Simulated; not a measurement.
# Geometry relaxation, with input and output: BeB₂₃P₂₄ (charge −1) (part 3 of 3)

The same run, continued: BeB₂₃P₂₄ (defect cell, 48 atoms in the cell, total charge −1); DFT PBE, scalar-relativistic, plane waves, PAW, no spin polarisation; cutoff 420 eV, 2×2×2 k-mesh, Gaussian smearing of 0.01 eV. The structure derives from a Materials Project entry. It belongs to a series of runs on one base structure; here: Be on a B site (b), charge -1, atoms relaxed at the host's cell.

**Trajectory as extended XYZ, continued**
```
48
Lattice="3.1997 -5.5421 -5.3056 -6.3995 -0.0000 -5.3056 3.1997 5.5421 -5.3056" Properties=species:S:1:pos:R:3:forces:R:3 step=2 energy=-21824.68333
Be    0.0000   -1.8474   -7.9558    0.0000   0.0000  -0.1019
B     3.1997    3.6947   -7.9481    0.0000   0.0000  -0.0848
B     1.5986   -4.6417   -7.9534   -0.0046  -0.0247  -0.0674
B    -3.2192   -1.8346   -7.9534   -0.0191   0.0164  -0.0674
B     1.6207    0.9342   -7.9534    0.0237   0.0083  -0.0674
B    -4.8080    0.9271   -7.9551    0.0080  -0.0073  -0.0610
B     1.5981    0.9030  -13.2738    0.0113  -0.0246  -0.0680
B     0.0012    3.6858   -7.9551    0.0024   0.0106  -0.0610
B     3.2185   -1.8386   -7.9682    0.0156   0.0221  -0.0680
B    -1.5927    0.9292  -13.2607   -0.0103  -0.0033  -0.0610
B    -1.6169    0.9356   -7.9682   -0.0269   0.0025  -0.0680
B     0.0000   -1.8474  -13.2555    0.0000   0.0000  -0.0912
B    -1.6203   -0.9154  -10.6235   -0.0005  -0.0022  -0.0803
B    -1.5987   -0.9259   -5.2719    0.0157  -0.0073  -0.0646
B     0.0031   -3.7166  -10.6235    0.0022   0.0007  -0.0803
B     1.5973   -0.9236   -5.2719   -0.0142  -0.0100  -0.0646
B     0.0048    1.8430  -10.6109   -0.0042   0.0060  -0.0564
B    -0.0062    1.8454   -5.3053    0.0073   0.0006  -0.0564
B    -3.1983   -3.6884  -10.6109   -0.0031  -0.0067  -0.0564
B    -1.5985    4.6139  -10.6047   -0.0059  -0.0035  -0.0562
B     1.6173   -0.9101  -10.6235   -0.0017   0.0015  -0.0803
B     3.2011    1.8496  -10.5775   -0.0015   0.0173  -0.0646
B    -3.2044    1.8485  -10.6047   -0.0001   0.0069  -0.0562
B     4.8029   -0.9202  -10.6047    0.0060  -0.0033  -0.0562
P     0.0000   -1.8474   -5.9097    0.0000   0.0000   0.0706
P     3.1997    3.6947   -5.9703    0.0000   0.0000   0.0542
P     1.5954   -4.6125   -5.9697   -0.0017  -0.0017   0.0636
P    -3.1924   -1.8464   -5.9697   -0.0006   0.0023   0.0636
P     1.5970    0.9168   -5.9697    0.0023  -0.0006   0.0636
P    -4.8017    0.9213   -5.9782    0.0020   0.0082   0.0585
P     1.6116    0.9290  -11.2910   -0.0060  -0.0070   0.0678
P     0.0031    3.6942   -5.9782   -0.0081  -0.0024   0.0585
P     3.1893   -1.8399   -5.9853    0.0091  -0.0017   0.0678
P    -1.6009    0.9267  -11.2838    0.0061  -0.0058   0.0585
P    -1.6011    0.9109   -5.9853   -0.0031   0.0087   0.0678
P     0.0000   -1.8474  -11.2715    0.0000   0.0000   0.0575
P    -1.6605   -0.8896   -8.6583    0.0153  -0.0054   0.0921
P    -1.5987   -0.9352   -3.3028    0.0087   0.0167   0.0762
P     0.0008   -3.7642   -8.6583   -0.0030   0.0159   0.0921
P     1.5893   -0.9190   -3.3028    0.0101  -0.0159   0.0762
P     0.0043    1.8383   -8.6265    0.0059   0.0160   0.0544
P    -0.0100    1.8482   -3.3208    0.0109  -0.0131   0.0544
P    -3.1940   -3.6865   -8.6265   -0.0168  -0.0029   0.0544
P    -1.6070    4.6022   -8.6209   -0.0124   0.0165   0.0733
P     1.6597   -0.8882   -8.6583   -0.0123  -0.0105   0.0921
P     3.2091    1.8542   -8.6084   -0.0188  -0.0008   0.0762
P    -3.2102    1.8617   -8.6209    0.0204   0.0025   0.0733
P     4.8172   -0.9217   -8.6209   -0.0080  -0.0190   0.0733
48
Lattice="3.1997 -5.5421 -5.3056 -6.3995 -0.0000 -5.3056 3.1997 5.5421 -5.3056" Properties=species:S:1:pos:R:3:forces:R:3 step=3 energy=-21824.68677
Be    0.0000   -1.8474   -7.9612    0.0000   0.0000   0.0035
B     3.1997    3.6947   -7.9517    0.0000   0.0000   0.0036
B     1.5988   -4.6428   -7.9551    0.0021   0.0026   0.0029
B    -3.2203   -1.8343   -7.9551    0.0012  -0.0031   0.0029
B     1.6215    0.9349   -7.9551   -0.0033   0.0006   0.0029
B    -4.8059    0.9258   -7.9568   -0.0065   0.0042   0.0023
B     1.5974    0.9023  -13.2753   -0.0020   0.0018   0.0034
B     0.0013    3.6882   -7.9568   -0.0004  -0.0077   0.0023
B     3.2195   -1.8388   -7.9697   -0.0006  -0.0026   0.0034
B    -1.5949    0.9281  -13.2624    0.0069   0.0036   0.0023
B    -1.6171    0.9365   -7.9697    0.0026   0.0008   0.0034
B     0.0000   -1.8474  -13.2591    0.0000   0.0000   0.0019
B    -1.6201   -0.9160  -10.6251    0.0013   0.0002   0.0001
B    -1.5973   -0.9255   -5.2741   -0.0028   0.0002  -0.0015
B     0.0034   -3.7161  -10.6251   -0.0008   0.0010   0.0001
B     1.5970   -0.9250   -5.2741    0.0016   0.0024  -0.0015
B     0.0039    1.8443  -10.6120    0.0028  -0.0032  -0.0002
B    -0.0046    1.8455   -5.3064   -0.0042  -0.0008  -0.0002
B    -3.1991   -3.6898  -10.6120    0.0014   0.0040  -0.0002
B    -1.5993    4.6143  -10.6061    0.0034   0.0014  -0.0007
B     1.6167   -0.9101  -10.6251   -0.0004  -0.0012   0.0001
B     3.2000    1.8506  -10.5798    0.0013  -0.0026  -0.0015
B    -3.2036    1.8489  -10.6061   -0.0005  -0.0036  -0.0007
B     4.8029   -0.9211  -10.6061   -0.0029   0.0022  -0.0007
P     0.0000   -1.8474   -5.9099    0.0000   0.0000   0.0026
P     3.1997    3.6947   -5.9699    0.0000   0.0000   0.0020
P     1.5945   -4.6132   -5.9674    0.0020  -0.0008  -0.0063
P    -3.1925   -1.8453   -5.9674   -0.0017  -0.0014  -0.0063
P     1.5980    0.9164   -5.9674   -0.0003   0.0022  -0.0063
P    -4.8014    0.9218   -5.9762    0.0012  -0.0058  -0.0036
P     1.6101    0.9290  -11.2884    0.0070  -0.0009  -0.0044
P     0.0026    3.6942   -5.9762    0.0045   0.0039  -0.0036
P     3.1901   -1.8412   -5.9828   -0.0027   0.0065  -0.0044
P    -1.6007    0.9262  -11.2818   -0.0056   0.0019  -0.0036
P    -1.6004    0.9122   -5.9828   -0.0043  -0.0056  -0.0044
P     0.0000   -1.8474  -11.2708    0.0000   0.0000   0.0076
P    -1.6600   -0.8895   -8.6549   -0.0028   0.0012  -0.0038
P    -1.5980   -0.9341   -3.3015    0.0009  -0.0018   0.0039
P     0.0005   -3.7639   -8.6549    0.0003  -0.0030  -0.0038
P     1.5899   -0.9201   -3.3015   -0.0020   0.0002   0.0039
P     0.0047    1.8406   -8.6245   -0.0025  -0.0072  -0.0008
P    -0.0083    1.8467   -3.3188   -0.0050   0.0057  -0.0008
P    -3.1962   -3.6873   -8.6245    0.0075   0.0015  -0.0008
P    -1.6078    4.6035   -8.6191   -0.0012  -0.0020   0.0019
P     1.6595   -0.8887   -8.6549    0.0025   0.0018  -0.0038
P     3.2078    1.8542   -8.6071    0.0011   0.0017   0.0039
P    -3.2087    1.8617   -8.6191   -0.0011   0.0020   0.0019
P     4.8165   -0.9231   -8.6191    0.0023   0.0000   0.0019
48
Lattice="3.1997 -5.5421 -5.3056 -6.3995 -0.0000 -5.3056 3.1997 5.5421 -5.3056" Properties=species:S:1:pos:R:3:forces:R:3 step=4 energy=-21824.68677
Be    0.0000   -1.8474   -7.9612    0.0000   0.0000   0.0035
B     3.1997    3.6947   -7.9517    0.0000   0.0000   0.0036
B     1.5988   -4.6428   -7.9551    0.0021   0.0026   0.0028
B    -3.2203   -1.8343   -7.9551    0.0012  -0.0031   0.0028
B     1.6215    0.9349   -7.9551   -0.0033   0.0006   0.0028
B    -4.8059    0.9258   -7.9568   -0.0065   0.0042   0.0022
B     1.5974    0.9023  -13.2753   -0.0020   0.0018   0.0034
B     0.0013    3.6882   -7.9568   -0.0004  -0.0077   0.0022
B     3.2195   -1.8388   -7.9697   -0.0006  -0.0026   0.0034
B    -1.5949    0.9281  -13.2624    0.0069   0.0036   0.0022
B    -1.6171    0.9365   -7.9697    0.0026   0.0008   0.0034
B     0.0000   -1.8474  -13.2591    0.0000   0.0000   0.0019
B    -1.6201   -0.9160  -10.6251    0.0013   0.0002   0.0001
B    -1.5973   -0.9255   -5.2741   -0.0028   0.0002  -0.0015
B     0.0034   -3.7161  -10.6251   -0.0008   0.0010   0.0001
B     1.5970   -0.9250   -5.2741    0.0016   0.0024  -0.0015
B     0.0039    1.8443  -10.6120    0.0028  -0.0032  -0.0002
B    -0.0046    1.8455   -5.3064   -0.0042  -0.0008  -0.0002
B    -3.1991   -3.6898  -10.6120    0.0014   0.0040  -0.0002
B    -1.5993    4.6143  -10.6061    0.0033   0.0014  -0.0007
B     1.6167   -0.9101  -10.6251   -0.0004  -0.0012   0.0001
B     3.2000    1.8506  -10.5798    0.0012  -0.0026  -0.0015
B    -3.2036    1.8489  -10.6061   -0.0005  -0.0036  -0.0007
B     4.8029   -0.9211  -10.6061   -0.0029   0.0022  -0.0007
P     0.0000   -1.8474   -5.9099    0.0000   0.0000   0.0026
P     3.1997    3.6947   -5.9699    0.0000   0.0000   0.0021
P     1.5945   -4.6132   -5.9674    0.0020  -0.0008  -0.0063
P    -3.1925   -1.8453   -5.9674   -0.0017  -0.0014  -0.0063
P     1.5980    0.9164   -5.9674   -0.0003   0.0022  -0.0063
P    -4.8014    0.9218   -5.9762    0.0011  -0.0058  -0.0036
P     1.6101    0.9290  -11.2884    0.0069  -0.0009  -0.0044
P     0.0026    3.6942   -5.9762    0.0045   0.0039  -0.0036
P     3.1901   -1.8412   -5.9828   -0.0027   0.0065  -0.0044
P    -1.6007    0.9262  -11.2818   -0.0056   0.0019  -0.0036
P    -1.6004    0.9122   -5.9828   -0.0043  -0.0056  -0.0044
P     0.0000   -1.8474  -11.2708    0.0000   0.0000   0.0076
P    -1.6600   -0.8895   -8.6549   -0.0028   0.0012  -0.0038
P    -1.5980   -0.9341   -3.3015    0.0009  -0.0018   0.0039
P     0.0005   -3.7639   -8.6549    0.0003  -0.0030  -0.0038
P     1.5899   -0.9201   -3.3015   -0.0020   0.0002   0.0039
P     0.0047    1.8406   -8.6245   -0.0025  -0.0072  -0.0009
P    -0.0083    1.8467   -3.3188   -0.0050   0.0057  -0.0009
P    -3.1962   -3.6873   -8.6245    0.0075   0.0015  -0.0009
P    -1.6078    4.6035   -8.6191   -0.0012  -0.0020   0.0019
P     1.6595   -0.8887   -8.6549    0.0025   0.0018  -0.0038
P     3.2078    1.8542   -8.6071    0.0011   0.0017   0.0039
P    -3.2087    1.8617   -8.6191   -0.0011   0.0020   0.0019
P     4.8165   -0.9231   -8.6191    0.0023   0.0000   0.0019
```

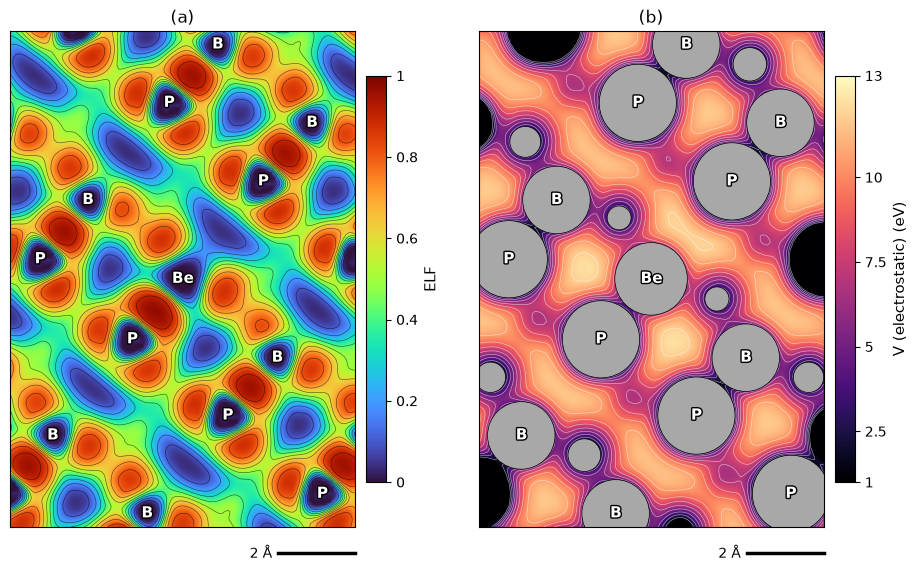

(a) ELF; (b) electrostatic potential (local pseudopotential plus Hartree) felt by an electron on the (011̄) plane of the calculation cell. Grey discs, where drawn, cover atomic cores. The plane passes through Be, B and P nuclei. Be–P (2.05 Å): the ELF peaks at about 0.95 between the atoms (a covalent bond). B–P (1.99 Å): the ELF peaks at about 0.95 between the atoms, which marks a covalent bond. Outside the cores the potential energy rises away from the atoms and is highest about 1.7 Å from the nearest atoms; outside the discs it spans about 11 eV, and its zero is arbitrary. The fields are those of the smooth PAW valence density.

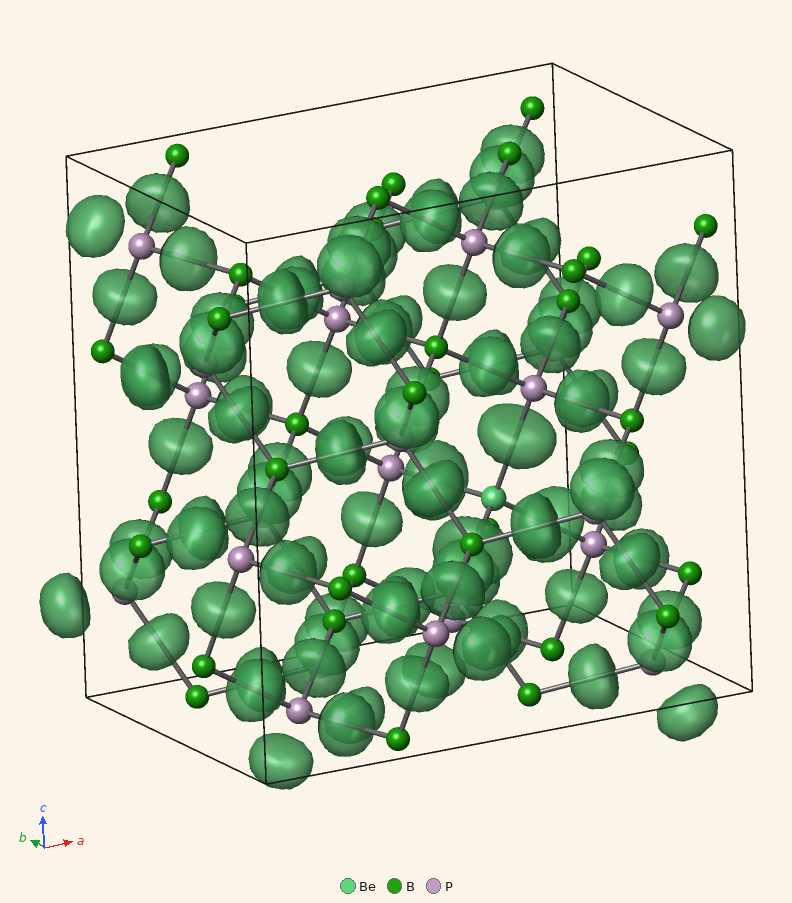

Isosurface of the ELF at 0.85 (green), seen slightly off an axis. Core shells and regions of very low density are left out. Sticks mark near contacts. The outline is the calculation cell.

**Key numbers**

- outcome: converged
- electrons treated: 192
- free energy: −21824.6868 eV
- Fermi energy: 9.878 eV
- gap on the k-point mesh: 1.55 eV
- final volume: 564.52 Å³
- largest force (length of the vector) at the end: 0.008 eV/Å
- hardware: 4 threads of Arm Neoverse V1, 24 GiB of memory available, shared host
- wall time: 35 s (CPU time 2.3 min)
- peak memory: 1.1 GiB
